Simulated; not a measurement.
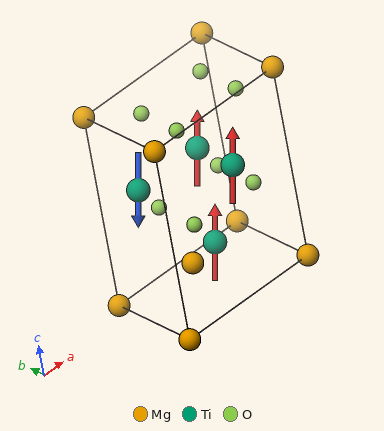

This spheres-only model is shown slightly off an axis. The lines enclose the simulation cell; boundary atoms appear with their images. Arrows are the site magnetic moments above 0.25 μB (those induced on non-metal atoms are left out); longer means larger, and red and blue are up and down (without spin-orbit coupling the axis itself is arbitrary).

This is the lowest state found for MgTi$_{2}$O$_{4}$. Run with DFT, PAW plane waves, PBE+U and these settings: a kinetic-energy cutoff of 420 eV, a 5×5×5 k-point grid, Fermi-Dirac smearing of 0.1 eV, U_eff = 3.33 eV on Ti d, collinear spins.

### What is the magnetic arrangement?

Ferrimagnetic (within this cell). Site moments: 3 Ti +0.7 μB and 1 Ti −0.7 μB. The net spin moment of the whole cell is 2.0 μB, including what lies between the atoms and on sites without an arrow.

The geometry is that of a structure as deposited in the Crystallography Open Database, scaled to 99.5 % of the listed volume, without relaxation. It went into a calculation with the program.

At this level of theory the cell isn't at rest (compressed, at 11 GPa and force components up to 1.9 eV/Å), so its distances can differ from those at equilibrium, the more so the softer the solid, and its magnetic state may change on relaxation.

Time and hardware: the run behind this (14 atoms in its input) took 2.6 min of wall time on 2 threads (processor not recorded). The program was a development build.
